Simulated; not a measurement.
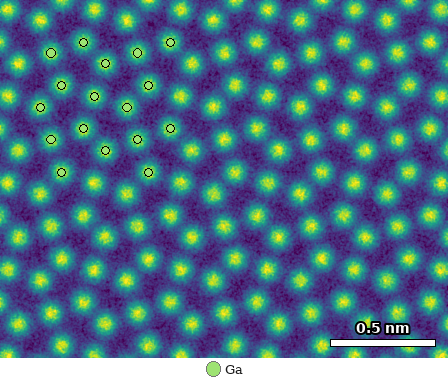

Dark-field STEM-like image of Ga (I-43d, No. 220) along [001]. Simulated incoherent Z contrast: every atom adds Z^1.7 spread by a probe of 0.76 Å full width; channelling and multiple scattering are left out. The probe carries 15 % of its weight in a tail 2.5 times as wide. The display is stretched by a gamma of 0.65; percentages refer to the linear signal. Shot noise was added. Model: the end point of a relaxation with DFT r2SCAN, scalar-relativistic, plane waves, PAW.

Coloured dots in one corner mark the columns of the model.

Interpret the image.

The columns repeat on a square net with a repeat of 4.23 Å (plane group p4gm). All columns are alike (Ga). The shortest distance between visible columns is 1.50 Å in projection. Along the beam the structure repeats every 5.99 Å (by the cell; the image doesn't show it).

Run time: the r2SCAN cell relaxation behind this (6 atoms in its input) needed 84 s (wall time) on one thread (processor not recorded). The program was a development build.
